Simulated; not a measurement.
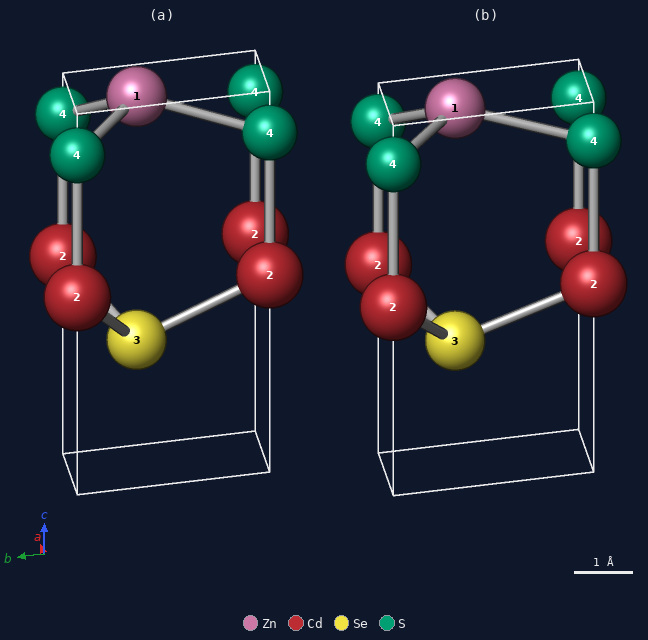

Left: crystalline ZnCdSeS (built on the database structure type) at its r2SCAN-relaxed geometry. Right: the same structure after one change, at the same scale. Style: ball-and-stick. Shown: the cell of the calculation, from a free direction.

These are results of an electronic-structure code, DFT, r2SCAN, plane waves, PAW, not measurements. (plane-wave cutoff 500 eV; k-point mesh 12 × 12 × 4; occupations fixed; no spin polarisation)

### What distinguishes the right structure from the left one?

The cell is strained by −2.8 % along c and +4.1 % across it (volume +5.4 %). The atoms and the free axis were relaxed with r2SCAN under that strain, and this is a single point on that geometry.

### How do the computed properties respond?

It costs 24.3 meV per atom. Pressure: 0.0 GPa before, −2.5 GPa after. The principal stresses (compression positive) are 0.0 GPa along c and −3.7 GPa across it. The forces stay under 0.01 eV/Å. Among the bonded contacts that change: S–Zn 2.428 → 2.504 Å, Cd–Se 2.593 → 2.623 Å, Cd–S 2.530 → 2.544 Å, Se–Zn 2.445 → 2.450 Å. The space group stays P3m1 (No. 156).

Cost: of two timed runs behind this (r2SCAN single point; inputs of 4 atoms), the shorter needed 28 s of wall time and the longer 31 s, on 4 threads of Arm Neoverse N1. Launch command: `dft run input.yaml --threads 4 --pin off --max-ram 4608MiB --backend cpu --events-out ev --progress --plain --runs-dir out`. The hosts were shared, and the program was a development build.
